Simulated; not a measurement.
System: MgO$_{2}$.

```yaml
crystal:
  lattice:
    - [-1.60476, 2.77953, 0.00000]
    - [3.20952, 0.00000, 0.00000]
    - [0.00000, 0.00000, -10.48194]
  atoms:
    - { symbol: Mg, position: [0.33333, 0.66667, 0.68575] }
    - { symbol: Mg, position: [0.66667, 0.33333, 0.35241] }
    - { symbol: Mg, position: [0.00000, 0.00000, 0.01908] }
    - { symbol: O, position: [0.66667, 0.33333, 0.90455] }
    - { symbol: O, position: [0.00000, 0.00000, 0.57121] }
    - { symbol: O, position: [0.33333, 0.66667, 0.23788] }
    - { symbol: O, position: [0.66667, 0.33333, 0.76212] }
    - { symbol: O, position: [0.00000, 0.00000, 0.42879] }
    - { symbol: O, position: [0.33333, 0.66667, 0.09545] }
```

Space group R3m; a structure from a database of computed crystals, not necessarily the ambient phase; changed on purpose from its base cell (atom 1 (Mg) moved by (+0.000, -0.200) A along x and z); not relaxed (largest force 1.2 eV/Å); computed pressure about −4 GPa in this cell.

Level of theory: DFT r2SCAN, scalar-relativistic, plane waves, PAW.

### What will maps of the valence pseudo-density and electron localisation function show?

O–O (1.49 Å): ρ at the midpoint is about 1.7 e/Å³; the ELF peaks at about 0.70 between the atoms.

### Does the calculation make it a metal, or give it a gap?

It is gapped, with a Kohn–Sham gap of 2.9 eV at the computed k-points (the band edges may lie off the mesh, which would make the gap smaller).

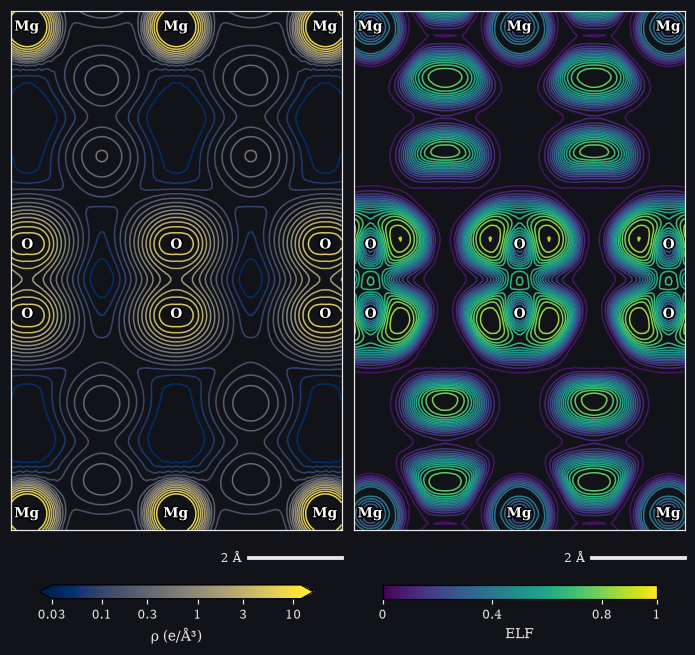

Computed valence pseudo-density and electron localisation function on the (010) plane of the conventional cell, in this order. Atoms just off the plane (Mg, 0.9 Å away and O, 0.9 Å away) can leave unmarked features too.

Time and hardware: the r2SCAN single point behind this (3 atoms in its input) took 14 s of wall time on one thread of Intel Xeon 6975P-C (Granite Rapids), with a peak memory of 0.52 GiB. The command was `dft run input.yaml --threads 1 --pin off --max-ram 2560MiB --backend cpu --events-out ev --progress --plain --runs-dir out`. The host was shared, so the time is rough. The program was a development build.
